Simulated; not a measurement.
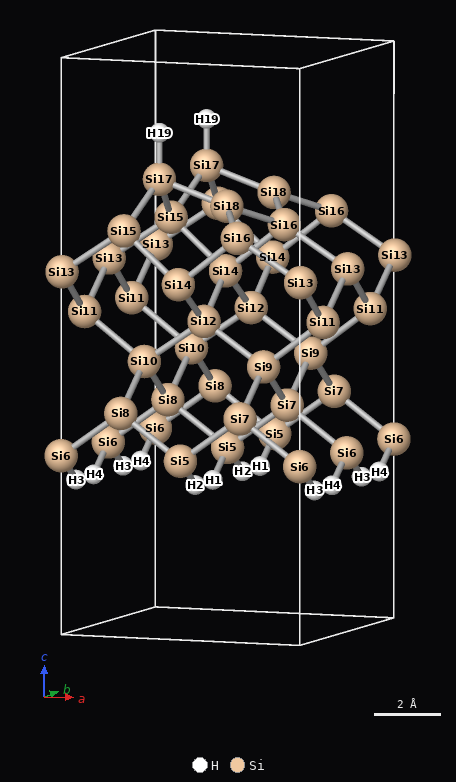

The input geometry (ball-and-stick view of the 1 × 2 repeat of the cell, with the vacuum cut short, seen slightly off an axis; atoms are numbered from 1 in the order of the input). An atom can appear more than once, as a periodic image.

# Si₁₄H₅: geometry relaxation (part 1 of 3)

Si₁₄H₅ (slab, 19 atoms in the cell), computed with DFT RPBE, scalar-relativistic, plane waves, PAW, spin-polarised.

The structure derives from an entry of the Crystallography Open Database. The input holds or restrains some coordinates. Forces given for the steps count only the free coordinates. Figures and captions count atoms from 1; the log counts them from 0 in places.

### Output
```
Engine: dft, x86_64-unknown-linux-gnu
Pseudopotentials: kind: paw
Pseudopotential: H, paw, valence charge 1, recommended cutoff 420 eV (normal), H.paw
Pseudopotential: Si, paw, valence charge 4, recommended cutoff 420 eV (normal), Si.paw
Functional definition: RPBE
  parameter kappa = 0.804
  parameter beta = 0.06672455060314922
  exchange = rpbe_x(kappa = kappa, mu = beta*pi^2/3)
  correlation = pbe_c(beta = beta)
Crystal: 19 atoms, lattice volume = 854.052 Å³
Basis set: ecut = 420 eV, 16777 PW (Γ), exchange–correlation on 108×54×384 points (8 copies of the dense FFT grid, shifted against one another)
Bands: 50, of which v1, the nominal top of the filled ones, is band 31 counted from 1 (30 counted from 0)
Symmetry: 2 space group operations
k-points: 12 of 28 (time reversal used)
Non-local potential: H, projectors of the file, l = 0: 2, l = 1: 1
Non-local potential: Si, projectors of the file, l = 0: 2, l = 1: 2, l = 2: 2
PAW form: soft (Blöchl's): semilocal exchange-correlation on the pseudo side does not see the compensation charge
PAW frozen core: Si, regenerated for the run's functional, and the local potential with it (the file was generated under x = pbe(κ = 0.804, μ = 0.2195149727645171), c = pbe(β = 0.06672455060314922))
PAW one-centre angular grid: H, 110 points (default); XC on 64 Gauss nodes
PAW one-centre angular grid: Si, 110 points (default); XC on 64 Gauss nodes
Initial density: superposition of atomic densities (neutral atoms: chi_scale 0, normalization atom)
Starting moments: Σ|m| = 1 μB on 1 of 19 sites
Initial wavefunctions: pseudopotential atomic-orbital guess
Functional: x = rpbe, c = pbe(β = 0.06672455060314922)
SCF iter   1: F=—  HF=-9023.403931 eV  |F-HF|=—  |Δ(HF+E_count)|=         —  Δρ=1.93e-2 (↑1.72e-2 ↓1.93e-2)  dr2=1.04e1  dr2_m=2.37e-1  M=0.131 μB ∫|m|=0.378 μB  β_m=0.30  ethr=3.10e-3  p=-0.000 e·Å  D=-5.78e-8 V/Å  ΔV_dip=0.00 eV  dr2_dipole=2.25e-1  V_vac-E_F(+/−)=5.64/5.64 eV  ⟨swp⟩=9.8  Hψ=7515  notcnv=0  defer=27
efield: sawtooth ramp at fractional position 0.9395 (placed from the atoms, in the widest stretch of the axis that holds none; the zero of the levels goes with the place), width 0.1000; the density the first Hamiltonian is built on has a dipole p = -0.000 e·Å; the dipole correction subtracts the counter field D = -5.78e-8 V/Å, which shifts the + side's vacuum level by +0.00 eV against the − side's; the planar-averaged density in the ramp window peaks in size at 5.8e-7 e/Å³
preconditioner: auto → LDOS  [metal: Δε(μ)=0.055 eV  Ē_g=8.500 eV  σ=0.050 eV  W_gap=0.47  n_scr=72 (ndim 8)  ℏωp=9.9 eV  f_vac=0.544  D(μ)=2.52/eV (n_scr^D=6)]
spin=Collinear: LDOS preconditioning applied to the charge; magnetization (m = ρ↑ − ρ↓) channel mixes plain (no charge-response kernel on spin).
SCF iter   2: F=—  HF=-9022.291884 eV  |F-HF|=—  |Δ(HF+E_count)|=    1.11e0  Δρ=1.35e-2 (↑1.13e-2 ↓1.35e-2)  dr2=4.36e0  dr2_m=1.59e-1  M=0.108 μB ∫|m|=0.279 μB  β_m=0.30  ethr=3.10e-3  p=0.060 e·Å  D=1.28e-2 V/Å  ΔV_dip=-0.36 eV  dr2_dipole=3.30e-2  V_vac-E_F(+/−)=4.82/5.18 eV  ⟨swp⟩=2.9  Hψ=2101  notcnv=0  defer=302  κ⁻¹=1.0e0(r=1)
preconditioner: auto → Resta (q_TF=auto, 1.757 Å⁻¹)  ε∞=2.4  [insulator: Δε(μ)=0.058 eV  Ē_g=8.397 eV  σ=0.050 eV  W_gap=0.52  n_scr=72 (ndim 8)  ℏωp=9.9 eV  f_vac=0.551  D(μ)=2.73/eV (n_scr^D=6)  ε∞_Penn≈2.4  vacuum switching on, ρ_ref=5.1e-3 e/Å³]
spin=Collinear: Resta preconditioning applied to the charge; magnetization (m = ρ↑ − ρ↓) channel mixes plain (no charge-response kernel on spin).
SCF iter   3: F=—  HF=-9021.467561 eV  |F-HF|=—  |Δ(HF+E_count)|=   8.24e-1  Δρ=4.96e-3 (↑3.68e-3 ↓4.96e-3)  dr2=2.56e-1  dr2_m=1.00e-1  M=0.088 μB ∫|m|=0.220 μB  β_m=0.30  ethr=3.10e-3  p=0.050 e·Å  D=1.06e-2 V/Å  ΔV_dip=-0.30 eV  dr2_dipole=5.76e-5  V_vac-E_F(+/−)=3.73/4.03 eV  ⟨swp⟩=3.0  Hψ=1763  notcnv=0  defer=302  κ⁻¹=3.0e-2(r=2)
SCF iter   4: F=—  HF=-9021.529215 eV  |F-HF|=—  |Δ(HF+E_count)|=   6.17e-2  Δρ=3.18e-3 (↑2.73e-3 ↓3.18e-3)  dr2=4.98e-2  dr2_m=5.94e-2  M=0.084 μB ∫|m|=0.188 μB  β_m=0.30  ethr=4.19e-4  p=0.047 e·Å  D=9.95e-3 V/Å  ΔV_dip=-0.28 eV  dr2_dipole=2.71e-3  V_vac-E_F(+/−)=3.56/3.84 eV  ⟨swp⟩=2.8  Hψ=1882  notcnv=0  defer=313  κ⁻¹=1.3e-2(r=3)
SCF iter   5: F=—  HF=-9021.576561 eV  |F-HF|=—  |Δ(HF+E_count)|=   4.73e-2  Δρ=2.27e-3 (↑2.10e-3 ↓2.27e-3)  dr2=1.52e-2  dr2_m=3.44e-2  M=0.081 μB ∫|m|=0.164 μB  β_m=0.30  ethr=8.16e-5  p=0.026 e·Å  D=5.46e-3 V/Å  ΔV_dip=-0.15 eV  dr2_dipole=1.05e-3  V_vac-E_F(+/−)=3.54/3.70 eV  ⟨swp⟩=2.0  Hψ=1533  notcnv=0  defer=313  κ⁻¹=2.7e-3(r=4)
SCF iter   6: F=—  HF=-9021.605839 eV  |F-HF|=—  |Δ(HF+E_count)|=   2.93e-2  Δρ=1.65e-3 (↑1.65e-3 ↓1.61e-3)  dr2=3.64e-3  dr2_m=2.01e-2  M=0.079 μB ∫|m|=0.147 μB  β_m=0.30  ethr=2.50e-5  p=0.036 e·Å  D=7.67e-3 V/Å  ΔV_dip=-0.22 eV  dr2_dipole=9.27e-8  V_vac-E_F(+/−)=3.46/3.68 eV  ⟨swp⟩=2.2  Hψ=1863  notcnv=0  defer=313  κ⁻¹=4.5e-4(r=5)
SCF iter   7: F=—  HF=-9021.621252 eV  |F-HF|=—  |Δ(HF+E_count)|=   1.54e-2  Δρ=1.24e-3 (↑1.22e-3 ↓1.24e-3)  dr2=6.43e-4  dr2_m=1.17e-2  M=0.078 μB ∫|m|=0.133 μB  β_m=0.53  ethr=5.97e-6  p=0.041 e·Å  D=8.68e-3 V/Å  ΔV_dip=-0.25 eV  dr2_dipole=2.56e-5  V_vac-E_F(+/−)=3.45/3.69 eV  ⟨swp⟩=2.0  Hψ=1580  notcnv=0  defer=313
Mixer restart at iter 7: flushing history
spin-set hold released at iteration 7 (site moments contracting): the magnetisation degrees of freedom join the quasi-Newton model from the next iteration; the mixer history was flushed
SCF iter   8: F=—  HF=-9021.633649 eV  |F-HF|=—  |Δ(HF+E_count)|=   1.24e-2  Δρ=7.44e-4 (↑7.07e-4 ↓7.44e-4)  dr2=3.83e-4  dr2_m=4.06e-3  M=0.078 μB ∫|m|=0.116 μB  β_m=0.63  ethr=1.05e-6  p=0.043 e·Å  D=9.14e-3 V/Å  ΔV_dip=-0.26 eV  dr2_dipole=3.39e-7  V_vac-E_F(+/−)=3.44/3.70 eV  ⟨swp⟩=3.0  Hψ=1861  notcnv=0  defer=313  κ⁻¹=1.0e0(r=1)
density mixer auto → broyden: gapped, with many states about μ (density of states about μ 0.29 of a free-electron gas's, 72 screened modes)
SCF iter   9: F=—  HF=-9021.640730 eV  |F-HF|=—  |Δ(HF+E_count)|=   7.08e-3  Δρ=8.87e-5 (↑7.96e-5 ↓8.87e-5)  dr2=1.12e-4  dr2_m=4.11e-5  M=0.079 μB ∫|m|=0.093 μB  β_m=1.18  ethr=6.28e-7  p=0.044 e·Å  D=9.28e-3 V/Å  ΔV_dip=-0.26 eV  dr2_dipole=1.86e-5  V_vac-E_F(+/−)=3.44/3.70 eV  ⟨swp⟩=3.0  Hψ=2244  notcnv=0  defer=313  κ⁻¹=2.1e-2(r=2)
SCF iter  10: F=—  HF=-9021.640989 eV  |F-HF|=—  |Δ(HF+E_count)|=   2.59e-4  Δρ=3.88e-5 (↑3.88e-5 ↓3.76e-5)  dr2=5.58e-5  dr2_m=2.61e-6  M=0.082 μB ∫|m|=0.093 μB  β_m=1.20  ethr=1.83e-7  p=0.045 e·Å  D=9.60e-3 V/Å  ΔV_dip=-0.27 eV  dr2_dipole=8.49e-7  V_vac-E_F(+/−)=3.43/3.71 eV  ⟨swp⟩=2.0  Hψ=1865  notcnv=0  defer=309  κ⁻¹=9.4e-3(r=3)
SCF iter  11: F=—  HF=-9021.641134 eV  |F-HF|=—  |Δ(HF+E_count)|=   1.46e-4  Δρ=2.56e-5 (↑2.56e-5 ↓2.22e-5)  dr2=2.23e-5  dr2_m=7.34e-7  M=0.086 μB ∫|m|=0.097 μB  β_m=1.20  ethr=3.69e-8  p=0.045 e·Å  D=9.60e-3 V/Å  ΔV_dip=-0.27 eV  dr2_dipole=6.80e-8  V_vac-E_F(+/−)=3.43/3.71 eV  ⟨swp⟩=28.4  Hψ=15294  notcnv=0  κ⁻¹=6.3e-4(r=4)
SCF iter  12: F=—  HF=-9021.641233 eV  |F-HF|=—  |Δ(HF+E_count)|=   9.81e-5  Δρ=9.39e-6 (↑7.65e-6 ↓9.39e-6)  dr2=9.06e-7  dr2_m=4.33e-7  M=0.096 μB ∫|m|=0.108 μB  β_m=1.20  ethr=3.66e-8  p=0.046 e·Å  D=9.73e-3 V/Å  ΔV_dip=-0.27 eV  dr2_dipole=1.43e-9  V_vac-E_F(+/−)=3.43/3.71 eV  ⟨swp⟩=20.1  Hψ=11596  notcnv=0  κ⁻¹=7.8e-5(r=5)
SCF iter  13: F=—  HF=-9021.641237 eV  |F-HF|=—  |Δ(HF+E_count)|=   4.49e-6  Δρ=5.78e-6 (↑5.24e-6 ↓5.78e-6)  dr2=2.71e-7  dr2_m=1.86e-7  M=0.100 μB ∫|m|=0.112 μB  β_m=1.20  ethr=1.48e-9  p=0.046 e·Å  D=9.74e-3 V/Å  ΔV_dip=-0.27 eV  dr2_dipole=2.37e-11  V_vac-E_F(+/−)=3.43/3.71 eV  ⟨swp⟩=14.7  Hψ=10055  notcnv=0  κ⁻¹=2.7e-5(r=6)
SCF iter  14: F=—  HF=-9021.641243 eV  |F-HF|=—  |Δ(HF+E_count)|=   5.92e-6  Δρ=3.74e-6 (↑3.27e-6 ↓3.74e-6)  dr2=6.28e-8  dr2_m=8.33e-8  M=0.103 μB ∫|m|=0.116 μB  β_m=1.20  ethr=4.44e-10  p=0.046 e·Å  D=9.74e-3 V/Å  ΔV_dip=-0.27 eV  dr2_dipole=8.85e-10  V_vac-E_F(+/−)=3.43/3.71 eV  ⟨swp⟩=15.6  Hψ=10168  notcnv=0  κ⁻¹=8.9e-6(r=7)
SCF iter  15: F=—  HF=-9021.641245 eV  |F-HF|=—  |Δ(HF+E_count)|=   1.99e-6  Δρ=1.97e-6 (↑1.84e-6 ↓1.97e-6)  dr2=1.79e-8  dr2_m=2.48e-8  M=0.105 μB ∫|m|=0.119 μB  β_m=1.20  ethr=1.03e-10  p=0.046 e·Å  D=9.74e-3 V/Å  ΔV_dip=-0.27 eV  dr2_dipole=6.33e-10  V_vac-E_F(+/−)=3.43/3.71 eV  ⟨swp⟩=15.7  Hψ=10043  notcnv=0  κ⁻¹=2.7e-6(r=8)
SCF iter  16: F=-9021.641245 eV  HF=-9021.641245 eV  |F-HF|=6.71e-9  |Δ(HF+E_count)|=   2.65e-7  Δρ=8.08e-7 (↑8.06e-7 ↓8.08e-7)  dr2=4.77e-9  dr2_m=4.06e-9  M=0.107 μB ∫|m|=0.121 μB  ethr=2.94e-11  p=0.046 e·Å  D=9.74e-3 V/Å  ΔV_dip=-0.27 eV  dr2_dipole=6.28e-11  V_vac-E_F(+/−)=3.43/3.71 eV  ⟨swp⟩=13.8  Hψ=9483  notcnv=0
SCF 1 converged in 16 iterations: F = -9021.641245 eV  dr2 = 4.77e-9
  greatest PAW one-centre occupation: 0.650 electrons in one spin orbital (limit 2), on the Si atom at site 17 (counted from 0), in its partial waves of l = 0
relax step   1: F+E_penalty+E_count = -9021.64124517 eV  Δ(F+E_penalty+E_count) = +0.000e0 eV  max|allowed force component| = 2.623e0 eV/Å  Δτ_max = 0.0000 Å  (16 SCF iters, dr2 threshold 2.25e-5 eV, accepted)
Initial density: handed on by an earlier stage of this run
Starting moments: Σ|m| = 1 μB on 1 of 19 sites; this step starts from the density that it was given
Initial wavefunctions: those handed on with the density
iter 1 solved again at ethr=2.77e-4 eV; its pass at ethr=3.10e-3 eV (dr2=1.69e-1 eV) is discarded
SCF iter   1: F=—  HF=-9021.991489 eV  |F-HF|=—  |Δ(HF+E_count)|=         —  Δρ=3.76e-3 (↑2.58e-3 ↓3.76e-3)  dr2=1.71e-1  dr2_m=3.35e-2  M=0.105 μB ∫|m|=0.177 μB  β_m=1.20  ethr=2.77e-4  p=0.046 e·Å  D=9.74e-3 V/Å  ΔV_dip=-0.27 eV  dr2_dipole=2.10e-3  V_vac-E_F(+/−)=3.56/3.84 eV  ⟨swp⟩=1.8  Hψ=5056  notcnv=0  defer=308
efield: sawtooth ramp at fractional position 0.9395 (handed on by an earlier solve), width 0.1000; the density the first Hamiltonian is built on has a dipole p = 0.046 e·Å; the dipole correction subtracts the counter field D = 9.74e-3 V/Å, which shifts the + side's vacuum level by -0.27 eV against the − side's; the planar-averaged density in the ramp window peaks in size at 9.6e-7 e/Å³
preconditioner: auto → Resta (q_TF=auto, 1.757 Å⁻¹)  ε∞=2.5  [insulator: Δε(μ)=0.072 eV  Ē_g=8.232 eV  σ=0.050 eV  W_gap=0.58  n_scr=72 (ndim 8)  ℏωp=9.9 eV  f_vac=0.572  D(μ)=2.46/eV (n_scr^D=6)  ε∞_Penn≈2.5  vacuum switching on, ρ_ref=4.9e-3 e/Å³]
spin=Collinear: Resta preconditioning applied to the charge; magnetization (m = ρ↑ − ρ↓) channel mixes plain (no charge-response kernel on spin).
SCF iter   2: F=—  HF=-9022.067815 eV  |F-HF|=—  |Δ(HF+E_count)|=   7.63e-2  Δρ=1.71e-3 (↑1.64e-3 ↓1.71e-3)  dr2=7.04e-2  dr2_m=2.17e-4  M=0.108 μB ∫|m|=0.127 μB  β_m=1.20  ethr=2.77e-4  p=0.028 e·Å  D=5.86e-3 V/Å  ΔV_dip=-0.17 eV  dr2_dipole=1.43e-4  V_vac-E_F(+/−)=3.61/3.78 eV  ⟨swp⟩=2.4  Hψ=1667  notcnv=0  defer=308  κ⁻¹=1.0e0(r=1)
density mixer auto → broyden: gapped, where msr1 would fit the directions that read negative (density of states about μ 0.25 of a free-electron gas's, 72 screened modes)
SCF iter   3: F=—  HF=-9022.061688 eV  |F-HF|=—  |Δ(HF+E_count)|=   6.13e-3  Δρ=9.83e-4 (↑9.73e-4 ↓9.83e-4)  dr2=2.37e-2  dr2_m=4.71e-5  M=0.113 μB ∫|m|=0.127 μB  β_m=1.20  ethr=1.15e-4  p=0.031 e·Å  D=6.67e-3 V/Å  ΔV_dip=-0.19 eV  dr2_dipole=8.03e-4  V_vac-E_F(+/−)=3.65/3.84 eV  ⟨swp⟩=1.3  Hψ=1211  notcnv=0  defer=308  κ⁻¹=2.5e-1(r=2)
SCF iter   4: F=—  HF=-9022.059858 eV  |F-HF|=—  |Δ(HF+E_count)|=   1.83e-3  Δρ=3.38e-4 (↑3.38e-4 ↓3.20e-4)  dr2=3.75e-3  dr2_m=8.62e-6  M=0.119 μB ∫|m|=0.136 μB  β_m=1.20  ethr=3.89e-5  p=0.013 e·Å  D=2.83e-3 V/Å  ΔV_dip=-0.08 eV  dr2_dipole=1.66e-4  V_vac-E_F(+/−)=3.72/3.80 eV  ⟨swp⟩=2.4  Hψ=1459  notcnv=0  defer=308  κ⁻¹=8.2e-2(r=3)
SCF iter   5: F=—  HF=-9022.059816 eV  |F-HF|=—  |Δ(HF+E_count)|=   4.16e-5  Δρ=1.15e-4 (↑1.15e-4 ↓1.10e-4)  dr2=5.05e-4  dr2_m=2.97e-6  M=0.122 μB ∫|m|=0.138 μB  β_m=1.20  ethr=6.14e-6  p=0.014 e·Å  D=2.90e-3 V/Å  ΔV_dip=-0.08 eV  dr2_dipole=1.52e-5  V_vac-E_F(+/−)=3.73/3.82 eV  ⟨swp⟩=2.1  Hψ=1289  notcnv=0  defer=308  κ⁻¹=7.4e-3(r=4)
iter 6 did not close the SCF: its close was put off for a magnetic moment that had not settled (scf_convergence_deferred on its scf_iter line)
SCF iter   6: F=-9022.059824 eV  HF=-9022.059820 eV  |F-HF|=4.68e-6  |Δ(HF+E_count)|=   3.73e-6  Δρ=5.09e-5 (↑5.09e-5 ↓4.98e-5)  dr2=9.45e-5  dr2_m=9.45e-7  M=0.124 μB ∫|m|=0.140 μB  β_m=1.20  ethr=1.64e-7  p=0.011 e·Å  D=2.29e-3 V/Å  ΔV_dip=-0.06 eV  dr2_dipole=8.09e-8  V_vac-E_F(+/−)=3.75/3.81 eV  ⟨swp⟩=24.2  Hψ=14060  notcnv=0  κ⁻¹=8.2e-4(r=5)
iter 7 did not close the SCF: its close was put off for a magnetic moment that had not settled (scf_convergence_deferred on its scf_iter line)
SCF iter   7: F=-9022.059845 eV  HF=-9022.059836 eV  |F-HF|=9.24e-6  |Δ(HF+E_count)|=   1.63e-5  Δρ=2.48e-5 (↑2.36e-5 ↓2.48e-5)  dr2=1.91e-5  dr2_m=2.61e-7  M=0.124 μB ∫|m|=0.140 μB  β_m=1.20  ethr=1.55e-7  p=0.010 e·Å  D=2.16e-3 V/Å  ΔV_dip=-0.06 eV  dr2_dipole=6.17e-8  V_vac-E_F(+/−)=3.75/3.81 eV  ⟨swp⟩=15.2  Hψ=10753  notcnv=0  κ⁻¹=1.8e-4(r=6)
SCF iter   8: F=-9022.059849 eV  HF=-9022.059846 eV  |F-HF|=3.34e-6  |Δ(HF+E_count)|=   9.75e-6  Δρ=1.06e-5 (↑1.03e-5 ↓1.06e-5)  dr2=3.89e-6  dr2_m=3.35e-8  M=0.124 μB ∫|m|=0.141 μB  ethr=3.13e-8  p=0.010 e·Å  D=2.08e-3 V/Å  ΔV_dip=-0.06 eV  dr2_dipole=1.00e-10  V_vac-E_F(+/−)=3.75/3.81 eV  ⟨swp⟩=14.2  Hψ=10076  notcnv=0
SCF 2 converged in 8 iterations: F = -9022.059849 eV  dr2 = 3.89e-6
  greatest PAW one-centre occupation: 0.652 electrons in one spin orbital (limit 2), on the Si atom at site 17 (counted from 0), in its partial waves of l = 0
relax step   2: F+E_penalty+E_count = -9022.05984921 eV  Δ(F+E_penalty+E_count) = -4.186e-1 eV  max|allowed force component| = 6.161e-1 eV/Å  Δτ_max = 0.1948 Å  (8 SCF iters, dr2 threshold 1.00e-4 eV, accepted)
[... from here on the SCF iterations and repeated set-up lines of each step are left out, up to the last step ...]
SCF 3 converged in 11 iterations: F = -9022.204704 eV  dr2 = 2.44e-7
relax step   3: F+E_penalty+E_count = -9022.20470373 eV  Δ(F+E_penalty+E_count) = -1.449e-1 eV  max|allowed force component| = 4.993e-1 eV/Å  Δτ_max = 0.2000 Å  (11 SCF iters, dr2 threshold 2.37e-5 eV, accepted)
SCF 4 converged in 8 iterations: F = -9022.301315 eV  dr2 = 8.46e-7
relax step   4: F+E_penalty+E_count = -9022.30131533 eV  Δ(F+E_penalty+E_count) = -9.661e-2 eV  max|allowed force component| = 1.004e-1 eV/Å  Δτ_max = 0.1940 Å  (8 SCF iters, dr2 threshold 1.56e-5 eV, accepted)
SCF 5 converged in 10 iterations: F = -9022.304498 eV  dr2 = 1.04e-9
relax step   5: F+E_penalty+E_count = -9022.30449805 eV  Δ(F+E_penalty+E_count) = -3.183e-3 eV  max|allowed force component| = 3.419e-2 eV/Å  Δτ_max = 0.0393 Å  (10 SCF iters, accepted)
```
